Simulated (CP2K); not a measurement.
# HfB (Fm-3m) in CP2K: reference runs, part 3 of 3

CP2K 2026.2. Earlier steps stand in the parts before.

### Step 11. Single point, PBEsol (atoms moved at random, drawn with an rms of 0.05 Å)

The input, hfb_scf.inp:

```
&GLOBAL
  PROJECT hfb_scf
  RUN_TYPE ENERGY_FORCE
  PRINT_LEVEL LOW
&END GLOBAL
&FORCE_EVAL
  METHOD QS
  STRESS_TENSOR ANALYTICAL
  &DFT
    BASIS_SET_FILE_NAME BASIS_MOLOPT_UZH
    POTENTIAL_FILE_NAME POTENTIAL_UZH
    &MGRID
      CUTOFF 450
      REL_CUTOFF 60
      NGRIDS 5
    &END MGRID
    &QS
      METHOD GPW
      EPS_DEFAULT 1.0E-10
    &END QS
    &KPOINTS
      SCHEME MONKHORST-PACK 10 10 10
      GAMMA_CENTERED T
      SYMMETRY T
      SYMMETRY_BACKEND SPGLIB
    &END KPOINTS
    &SCF
      SCF_GUESS ATOMIC
      EPS_SCF 1.0E-6
      MAX_SCF 100
      ADDED_MOS 13
      CHOLESKY OFF
      EPS_EIGVAL 1.0E-7
      &DIAGONALIZATION ON
        ALGORITHM STANDARD
      &END DIAGONALIZATION
      &MIXING ON
        METHOD BROYDEN_MIXING
        ALPHA 0.4
        BETA 1.5
        NBUFFER 8
      &END MIXING
      &SMEAR ON
        METHOD FERMI_DIRAC
        ELECTRONIC_TEMPERATURE [K] 580.226
      &END SMEAR
    &END SCF
    &XC
      &XC_FUNCTIONAL
        &GGA_X_PBE_SOL
        &END GGA_X_PBE_SOL
        &GGA_C_PBE_SOL
        &END GGA_C_PBE_SOL
      &END XC_FUNCTIONAL
    &END XC
    &PRINT
      &KPOINTS ON
      &END KPOINTS
      &MULLIKEN ON
      &END MULLIKEN
      &MO ON
        ENERGIES T
        OCCUPATION_NUMBERS T
        &EACH
          QS_SCF 0
        &END EACH
        ADD_LAST NUMERIC
      &END MO
      &LOWDIN ON
      &END LOWDIN
      &HIRSHFELD ON
        SHAPE_FUNCTION DENSITY
      &END HIRSHFELD
      &E_DENSITY_CUBE ON
        STRIDE 1
      &END E_DENSITY_CUBE
      &V_HARTREE_CUBE ON
        STRIDE 1
      &END V_HARTREE_CUBE
      &ELF_CUBE ON
        STRIDE 1
      &END ELF_CUBE
    &END PRINT
  &END DFT
  &SUBSYS
    &CELL
      A 3.2668333291 0.0000000000 0.0000000000
      B 1.6334166645 2.8291606529 0.0000000000
      C 1.6334166645 0.9430535510 2.6673582437
      PERIODIC XYZ
    &END CELL
    &COORD
      SCALED
      Hf  0.4967940000 0.5114140000 0.5084570000
      B   -0.0096450000 -0.0053920000 -0.0071830000
    &END COORD
    &KIND Hf
      BASIS_SET TZVP-MOLOPT-PBE-GTH-q12
      POTENTIAL GTH-PBE-q12
    &END KIND
    &KIND B
      BASIS_SET TZVP-MOLOPT-PBE-GTH-q3
      POTENTIAL GTH-PBE-q3
    &END KIND
    &PRINT
      &ATOMIC_COORDINATES ON
      &END ATOMIC_COORDINATES
      &CELL ON
      &END CELL
      &SYMMETRY ON
      &END SYMMETRY
    &END PRINT
  &END SUBSYS
  &PRINT
    &FORCES ON
    &END FORCES
    &STRESS_TENSOR ON
    &END STRESS_TENSOR
  &END PRINT
&END FORCE_EVAL
```

Potentials or basis: POTENTIAL_UZH Hf GTH-PBE-q12, B GTH-PBE-q3; TZVP-MOLOPT-PBE-GTH basis.

Launch:

```sh
$ OMP_NUM_THREADS=1 cp2k.psmp -i hfb_scf.inp -o hfb_scf.out
```

hfb_scf.out:

```text

 CP2K| version string:                                       CP2K version 2026.2
 CP2K| Input file name                                               hfb_scf.inp

 GLOBAL| Force Environment number                                              1
 GLOBAL| Basis set file name                                    BASIS_MOLOPT_UZH
 GLOBAL| Potential file name                                       POTENTIAL_UZH
 GLOBAL| MM Potential file name                                     MM_POTENTIAL
 GLOBAL| Coordinate file name                                      __STD_INPUT__
 GLOBAL| Method name                                                        CP2K
 GLOBAL| Project name                                                    hfb_scf
 GLOBAL| Run type                                                   ENERGY_FORCE
 GLOBAL| FFT library                                                       FFTW3
[... 8 lines left out ...]
 GLOBAL| CPU model name                                                  UNKNOWN

 CELL| Volume [angstrom^3]:                                            24.652782
 CELL| Vector a [angstrom]:       3.267     0.000     0.000   |a| =     3.266833
 CELL| Vector b [angstrom]:       1.633     2.829     0.000   |b| =     3.266833
 CELL| Vector c [angstrom]:       1.633     0.943     2.667   |c| =     3.266833
 CELL| Angle (b,c), alpha [degree]:                                    60.000000
 CELL| Angle (a,c), beta  [degree]:                                    60.000000
 CELL| Angle (a,b), gamma [degree]:                                    60.000000
 CELL| Numerically orthorhombic:                                              NO
 CELL| Periodicity                                                           XYZ

 CELL_REF| Volume [angstrom^3]:                                        24.652782
 CELL_REF| Vector a [angstrom     3.267     0.000     0.000   |a| =     3.266833
 CELL_REF| Vector b [angstrom     1.633     2.829     0.000   |b| =     3.266833
 CELL_REF| Vector c [angstrom     1.633     0.943     2.667   |c| =     3.266833
 CELL_REF| Angle (b,c), alpha [degree]:                                60.000000
 CELL_REF| Angle (a,c), beta  [degree]:                                60.000000
 CELL_REF| Angle (a,b), gamma [degree]:                                60.000000
 CELL_REF| Numerically orthorhombic:                                          NO
 CELL_REF| Periodicity                                                       XYZ

[... 8 lines left out ...]
 TOTAL NUMBERS AND MAXIMUM NUMBERS

  Total number of            - Atomic kinds:                                   2
                             - Atoms:                                          2
                             - Shell sets:                                     2
                             - Shells:                                        18
[... 151 lines left out ...]
 MO|      4              -0.652128             -17.745295               2.000000
 MO|      5               0.162573               4.423830               2.000000
 MO|      6               0.269132               7.323444               2.000000
[... 364 lines left out ...]
 MO|     20               1.427833              38.853315               0.000000
 MO|     21               1.511046              41.117660               0.000000
 MO| Sum:                                                              14.000003
 MO| E(Fermi):            0.381945 a.u.         10.393248 eV

 [... the levels of further k-points ...]

 The electron density is written in Cube    file format to the file:

 hfb_scf-ELECTRON_DENSITY-1_0.cube

 !-----------------------------------------------------------------------------!
                     Mulliken Population Analysis

 #  Atom  Element  Kind  Atomic population                           Net charge
       1     Hf       1         12.404600                             -0.404600
       2     B        2          2.595400                              0.404600
 # Total charge                             15.000000                  0.000000

 !-----------------------------------------------------------------------------!

 !-----------------------------------------------------------------------------!
                           Hirshfeld Charges

  #Atom  Element  Kind  Ref Charge     Population                    Net charge
      1       Hf     1      12.000         11.787                         0.213
      2       B      2       3.000          3.213                        -0.213

  Total Charge                                                            0.000
 !-----------------------------------------------------------------------------!

 LOWDIN POPULATION ANALYSIS

 #  Atom  Element  Kind  Atomic population                           Net charge
       1     Hf       1         12.436063                             -0.436063
       2     B        2          2.563937                              0.436063
 # Total charge                             15.000000                  0.000000

               ----- ELF is computed on the real space grid -----

 ELF is written in Cube    file format to the file:

 hfb_scf-ELF_S1-1_0.cube

 ENERGY| Total FORCE_EVAL ( QS ) energy [hartree]            -52.069097756488297

 FORCES| Atomic forces [hartree/bohr]
 FORCES|   Atom     x               y               z               |f|
 FORCES|      1 -1.56592212E-02 -1.33392394E-02 -8.90980081E-03   2.24172047E-02
 FORCES|      2  1.55759220E-02  1.32255695E-02  8.85388860E-03   2.22691800E-02
 FORCES| Sum    -8.32992008E-05 -1.13669911E-04 -5.59122050E-05
 FORCES| Total atomic force                                       1.51610620E-04

 STRESS| Analytical stress tensor [bar]
 STRESS|                        x                   y                   z
 STRESS|      x        2.49721077522E+05  -5.93441026475E+03  -4.70264565301E+03
 STRESS|      y       -5.93441026475E+03   2.60113440050E+05   2.35941230485E+03
 STRESS|      z       -4.70264565301E+03   2.35941230485E+03   2.58872359397E+05
 STRESS| 1/3 Trace                                             2.56235625656E+05
 STRESS| Determinant                                           1.67991358037E+16

 STRESS| Eigenvectors and eigenvalues of the analytical stress tensor [bar]
 STRESS|                        1                   2                   3
 STRESS| Eigenvalues   2.46099705523E+05   2.57053780623E+05   2.65553390823E+05
 STRESS|      x           0.902127653675     -0.005279091018     -0.431436933598
 STRESS|      y           0.336571027811     -0.617050347370      0.711314847342
 STRESS|      z           0.269973405567      0.786905966434      0.554881392982
```

Run time: 2.3 min. Hardware: 1 thread of Arm Neoverse V2, shared host; peak memory 0.41 GiB.

What came out:

| Item | Value |
| --- | --- |
| Free energy | -1416.8722 eV |
| Pressure | 25.6 GPa |
| Largest force | 1.153 eV/Å |
| Band gap on the k mesh | none (metal or under the smearing width) |
| Mulliken charges | Hf -0.40; B +0.40 e |
| Hirshfeld charges | Hf +0.21; B -0.21 e |

Forces on the atoms (eV/Å):
```
Hf  -0.805 -0.686 -0.458
B    0.801  0.680  0.455
```

Levels at points of the mesh, in eV from the Fermi level:
```
           k point  band 5  band 6  band 7  band 8  band 9  band 10  band 11  band 12
(0.00, 0.00, 0.00)   -9.50    1.96    2.09    2.17    3.40     3.61     4.20     4.70
(0.00, 0.00, 0.50)   -5.01   -4.00   -1.34   -1.31    6.61     6.62     7.73     8.52
(0.00, 0.50, 0.00)   -5.01   -4.00   -1.34   -1.31    6.61     6.62     7.73     8.53
(0.00, 0.50, 0.50)   -6.66   -1.18   -0.89    2.30    2.41     6.40     8.02     8.02
(0.50, 0.00, 0.00)   -5.00   -4.01   -1.34   -1.30    6.61     6.61     7.72     8.49
(0.50, 0.00, 0.50)   -6.66   -1.21   -0.90    2.28    2.46     6.41     8.03     8.03
(0.50, 0.50, 0.00)   -6.66   -1.21   -0.90    2.29    2.45     6.41     8.03     8.03
(0.50, 0.50, 0.50)   -5.06   -3.95   -1.38   -1.38    6.63     6.65     7.76     8.72
```

The maps below are laid out on the conventional cell.

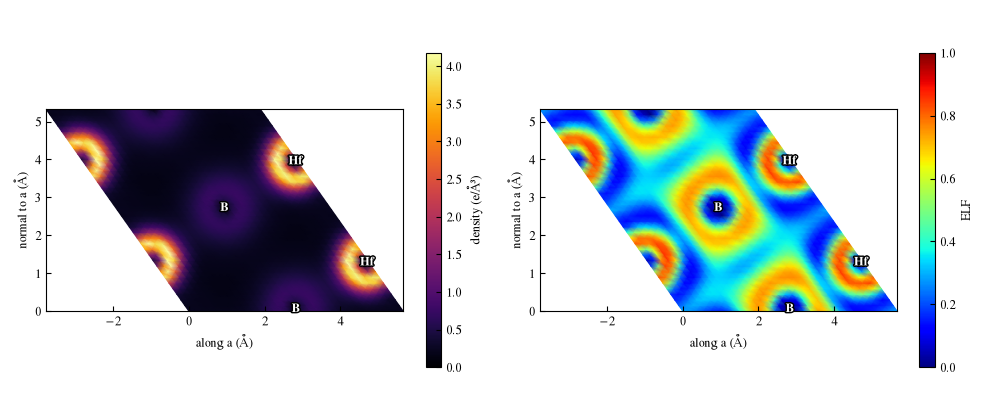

Density (left) and ELF (right) in the ac plane at y = 0.499 (fractional), which holds Hf and B. Only atoms in the plane are labelled.

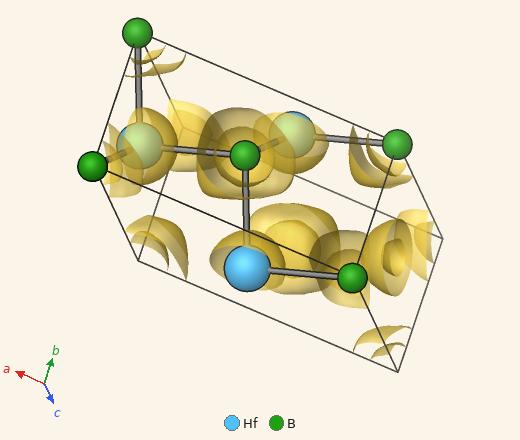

Surface of ELF = 0.66, just under the lower of the main maxima, in one cell; it is cut at the cell's faces.

ELF peaks at 0.76 beside B, off the lines to its neighbours, 0.8 Å from B; 0.72 in the shell around B, 0.8 Å from B.

Caveat: Mulliken charges move with the basis; the potentials were made for another functional, which shifts forces and pressure; the basis of atomic orbitals isn't converged, which shifts pressures, moduli and gaps. The run has no spin-orbit coupling, so splittings on Hf are missing.

### Step 12. The runs side by side

| task | cell | NGRIDS | gap on the mesh (eV) | pressure (GPa) |
| --- | --- | --- | --- | --- |
| single point | as given | 4 | none | 24.9 |
| equation of state | as given | 5 | - | - |
| single point | atoms moved at random, drawn with an rms of 0.05 Å | 5 | none | 25.6 |

Alike in all rows: level PBEsol; potentials or basis POTENTIAL_UZH Hf GTH-PBE-q12, B GTH-PBE-q3; TZVP-MOLOPT-PBE-GTH basis; no spin polarisation; k mesh 10 × 10 × 10; smearing fermi-dirac 0.05 eV.

Caveats: the potentials were made for another functional, which shifts forces and pressure; the basis of atomic orbitals isn't converged, which shifts pressures, moduli and gaps; so large a pressure means that the cell lies far from this level's equilibrium, or that cutoff or potentials fall short (some runs).

Absolute energies hang on the potentials; compare differences alone.
